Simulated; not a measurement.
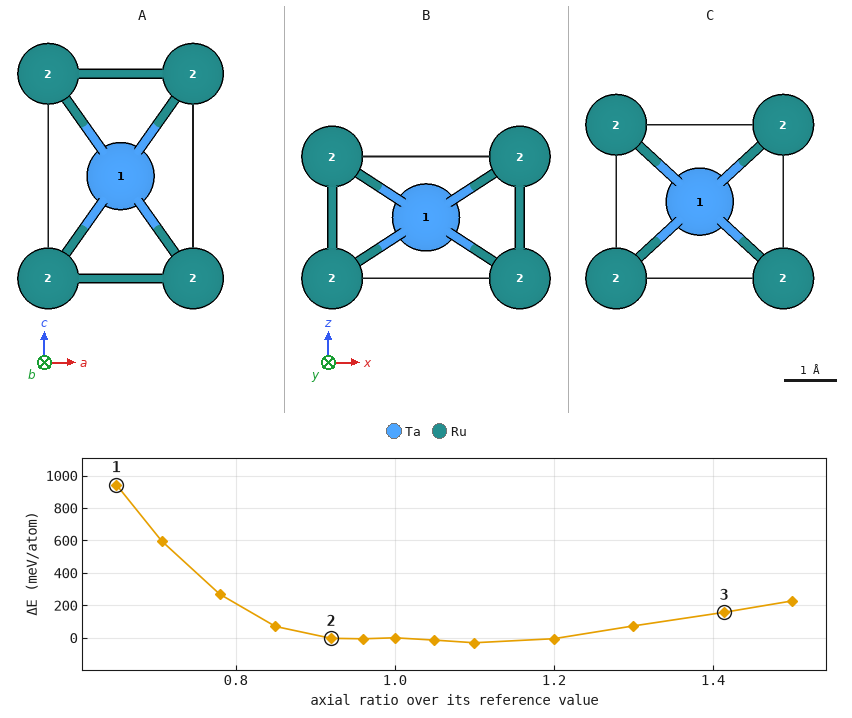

Energy scan for a crystal of TaRu (Pm-3m), in which the ratio of the cell's length along z to its lengths across, counted as 1 for the reference, is changed at fixed volume (a tetragonal or Bain path), with the atoms kept at their fractional coordinates. x, y and z are the Cartesian axes of the input. The frames are shuffled; the numbered points of the plot belong to them. Style: ball-and-stick. Shown: the cell of the calculation, along the b axis.

Level of theory: DFT PBEsol, scalar-relativistic, plane waves, PAW. (plane-wave cutoff 420 eV; k-point mesh 22 × 22 × 22; occupations gaussian; smearing width 0.15 eV; no spin polarisation). Energies (free energies at the smearing named) are counted from the relaxed crystal.

Question: Match the frames to the points.

Answer: Point 1 is frame B (the relative ratio 0.65, 944 meV/atom); 2 is frame C (the relative ratio 0.92, −3 meV/atom); 3 is frame A (the relative ratio 1.414, 157 meV/atom). The lowest computed point lies at the relative ratio 1.10 (−31 meV/atom). Further local minima among the points: 0.96 (−6 meV/atom). The end points stand at 944 meV/atom (0.65) and 228 meV/atom (1.50). The distortion takes the space group from Pm-3m to P4/mmm. At the relative ratio 1.50 the cell of the drawing goes a 3.140 → 2.743 Å, b 3.140 → 2.743 Å, c 3.140 → 4.114 Å.

Time and hardware: 13 of the runs behind this (PBEsol single point; inputs of 2 atoms) took 8.6 to 25 s of wall time each (median 20 s), on one thread of Intel Xeon Platinum 8488C (Sapphire Rapids). Launch command: `dft run input.yaml --threads 1 --pin off --max-ram 2560MiB --backend cpu --events-out ev --progress --plain --runs-dir out`. The hosts were shared, and the program was a development build.
